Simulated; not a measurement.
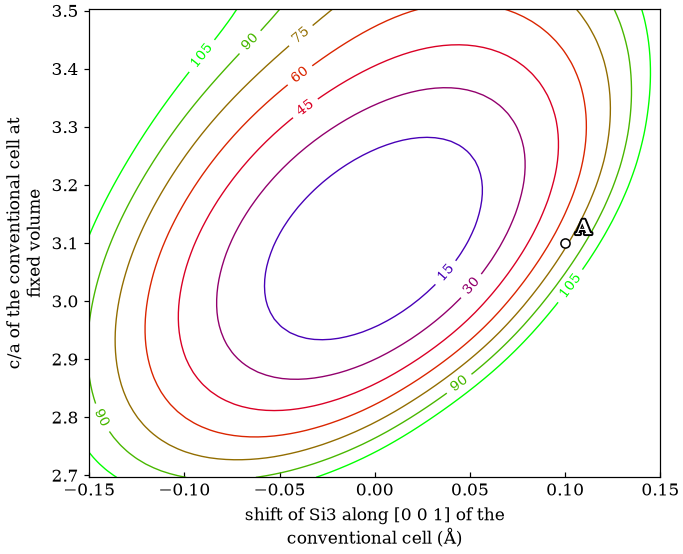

SrSi2 (I4_1/amd, No. 141; 6 atoms in the cell). 
- The energy is mapped over a free internal coordinate and the cell.
- First axis: shift of Si3 along [0 0 1] of the conventional cell, Cartesian (0 0 1), its symmetry partners moved as symmetry demands (measured in the relaxed cell). Second axis: c/a of the conventional cell at fixed volume.
- Nothing is relaxed (all other coordinates fixed).
- The grid has 7 × 7 points.
- Points are written as (first, second).
- Energies: meV/atom, counted from the lowest grid point.
- All numbers below come from DFT PBE, scalar-relativistic, plane waves, PAW. Settings: cutoff 420 eV, k-mesh 12×12×12, gaussian smearing 0.15 eV, no spin polarisation.

The picture shows contour lines labelled in meV/atom (none above 105), the point A. Between grid points the surface is interpolated.

Q: Is A at rest? If not, where is it pushed?

A: A, at (0.10 Å, 3.099), is not a stationary point. The computed force is 1600 meV/atom for each Å towards smaller values of the first coordinate and 290 meV/atom for each unit towards larger values of the second coordinate.

The run behind this (6 atoms in its input) needed 14 min on 4 threads of Arm Neoverse N1. The command was `dft run input.yaml --threads 4 --pin off --max-ram 8192MiB --backend cpu --events-out ev --progress --plain --runs-dir out`. The host was shared with other jobs. The program was a development build.
